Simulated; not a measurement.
```yaml
crystal:
  lattice:
    - [4.53685, 0.00000, 0.00000]
    - [0.00000, 0.00000, -4.53685]
    - [0.00000, 4.53685, 0.00000]
  atoms:
    - { symbol: Ga, position: [0.50000, 0.50000, 0.00000] }
    - { symbol: Ga, position: [0.00000, 0.50000, 0.50000] }
    - { symbol: Ga, position: [0.00000, 0.00000, 0.00000] }
    - { symbol: Ga, position: [0.50000, 0.00000, 0.50000] }
    - { symbol: N, position: [0.25000, 0.75000, 0.25000] }
    - { symbol: N, position: [0.75000, 0.75000, 0.75000] }
    - { symbol: N, position: [0.75000, 0.25000, 0.25000] }
    - { symbol: N, position: [0.25000, 0.25000, 0.75000] }
```

Space group F-43m; a structure from a database of computed crystals, not necessarily the ambient phase; computed pressure about −5 GPa in this cell.

These are results of Kohn-Sham DFT of a periodic cell, r2SCAN, built-in PAW, not measurements.

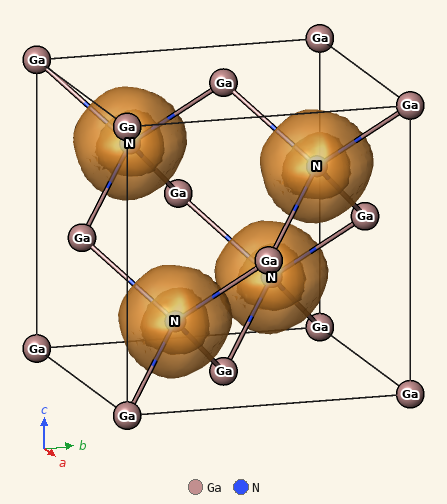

GaN. Isosurface of the ELF at 0.75 (orange), seen slightly off an axis. Core shells and regions of very low density are left out. Sticks mark near contacts.

Where are the electrons localised?

Answer. The surface consists of four regions wrapped around N (the valence shell of each), counted in one cell of 8 atoms. Any copies at cell faces, edges or corners count once. Profiles from the grid: Ga–N (1.96 Å): the ELF peaks at about 0.85 in the valence shell of N, 0.7 Å from its nucleus, and is about 0.50 at the midpoint.

Timing: a run of the r2SCAN single point behind this (2 atoms in its input) needed 2.7 s of wall time on one thread of Intel Xeon at 2.3 GHz, with a peak memory of 0.4 GiB. Launch command: `dft run input.yaml --threads 1 --pin off --max-ram 3584MiB --backend cpu --events-out ev --progress --plain --runs-dir out`. The host was shared with other jobs. The program was a development build.
